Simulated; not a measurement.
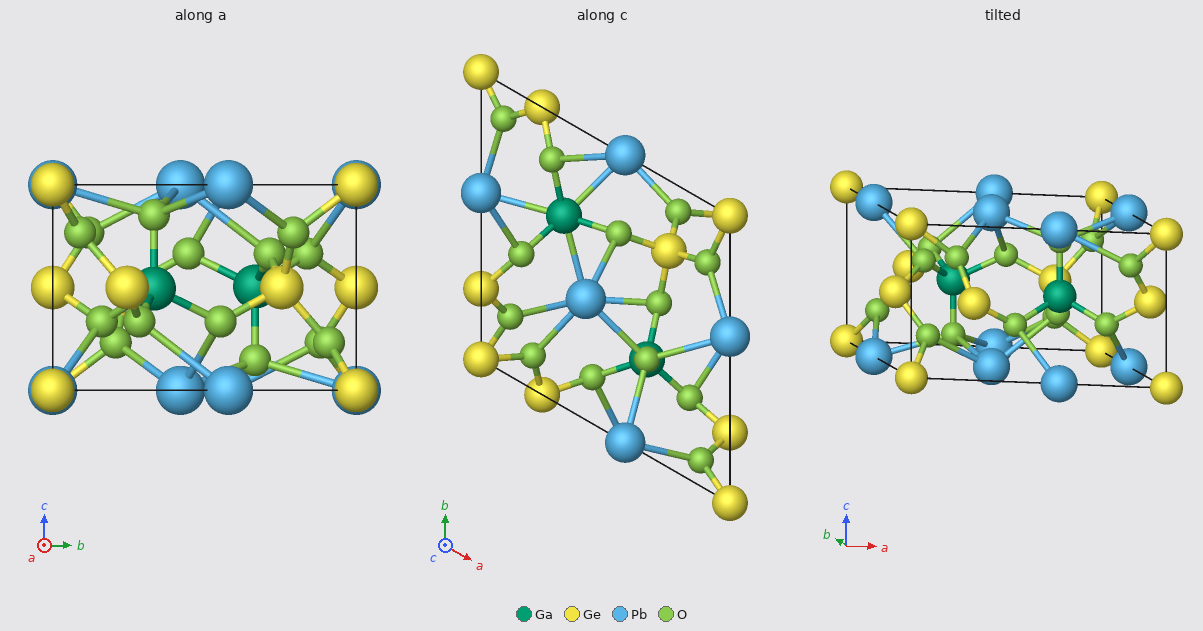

Drawn in the ball-and-stick manner and seen along the a axis, along the c axis and slightly off an axis. The parallelepiped is the conventional unit cell.

Bonds are drawn for Ga–O up to 2.38 Å, Ge–O up to 2.26 Å, O–Pb up to 2.76 Å (cut-off distances).

**Read off the composition.**

Ga$_{2}$Ge$_{4}$Pb$_{3}$O$_{14}$. The cell holds 2 Ga, 4 Ge, 3 Pb, 14 O, counting shared atoms by their share.

**What kind of lattice is this?**

Primitive hexagonal lattice; the crystal system is trigonal.

The initial geometry was a structure listed in the Materials Project. Earlier steps of the study may have refined or changed the cell and positions. The program was used for an electronic-structure calculation on it.

At this level of theory the cell isn't at rest (stretched, at -6 GPa), so its distances can differ from those at equilibrium, the more so the softer the solid.

Cost: the run behind this (23 atoms in its input) needed 3.1 min of wall time on one thread of Arm Neoverse V1. The host was shared with other jobs. The program was a development build.
